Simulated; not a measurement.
Input file:

```
crystal:
  lattice:
    - [4.9288867548, 0.0, 0.0]
    - [0.0, 4.9288867548, 0.0]
    - [0.0, 0.0, 7.2888060784]
  atoms:
    - { symbol: Si, position: [0.0, 0.0, 0.0] }
    - { symbol: Si, position: [0.0, 0.5, 0.25] }
    - { symbol: Si, position: [0.5, 0.5, 0.5] }
    - { symbol: Si, position: [0.5, 0.0, 0.75] }
    - { symbol: O, position: [0.0985467527, 0.25, 0.125] }
    - { symbol: O, position: [0.25, 0.5985467527, 0.375] }
    - { symbol: O, position: [0.75, 0.4014532473, 0.375] }
    - { symbol: O, position: [0.9014532473, 0.75, 0.125] }
    - { symbol: O, position: [0.5985467527, 0.75, 0.625] }
    - { symbol: O, position: [0.75, 0.0985467527, 0.875] }
    - { symbol: O, position: [0.25, 0.9014532473, 0.875] }
    - { symbol: O, position: [0.4014532473, 0.25, 0.625] }
basis:
  ecutwfc: 420
kpoints:
  mp_grid: { grid: [6, 6, 4] }
hamiltonian:
  xc: lda
scf:
  occupations: { method: gaussian, width: 0.02 }
output:
  forces: true
  stress: true
  eigenvalues: true
  write_density: true
  write_potential: true
  elf: true
  volumetric_format: npy
```

Launched as:

```sh
dft run input.yaml --threads 1 --pin off --max-ram 2560MiB --backend cpu --events-out ev --progress --plain --runs-dir out
```

Below, planes, directions and counts refer to the conventional cell (a = 4.93 Å, b = 4.93 Å, c = 7.29 Å, α = 90.00°, β = 90.00°, γ = 90.00°).

Space group I-42d; a cell that goes back to a database of computed crystals (as listed there, or changed since), not necessarily the ambient phase.

These are results of an electronic-structure code, DFT LDA, scalar-relativistic, plane waves, PAW, not measurements.

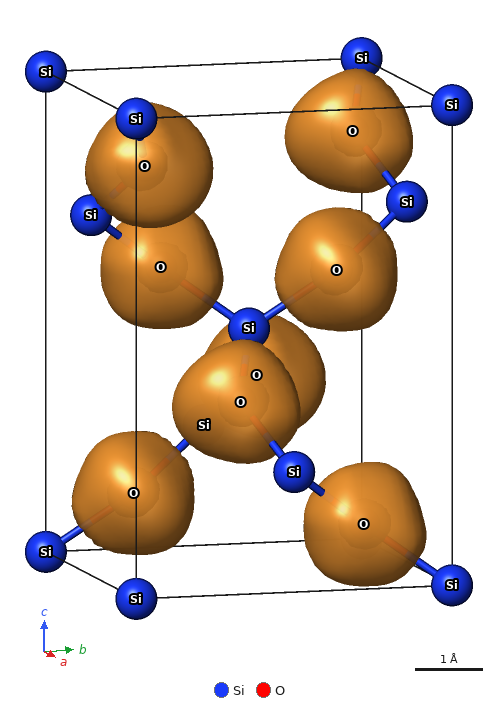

SiO2. Isosurface of the electron localisation function at 0.7 (orange), seen slightly off an axis. Only the valence region is drawn (cores and ρ < 0.01 e/Å³ removed). Sticks mark near contacts.

Core electrons are frozen (PAW), and the valence fields are smoothed inside the atomic spheres.

> Describe the localisation domains.

The surface consists of eight regions on O in which the atom's valence shell and bonds are merged, counted in one cell of 12 atoms. Any copies at cell faces, edges or corners count once. Profiles from the grid: Si–O (1.61 Å): the ELF peaks at about 0.85 between the atoms (a short, strongly polar bond).

Cost: a run of the LDA single point behind this (12 atoms in its input) took 23 s on one thread of virtual AMD Turin (Zen 5), with a peak memory of 0.47 GiB. The host was shared, so the time is rough. The program was a development build.
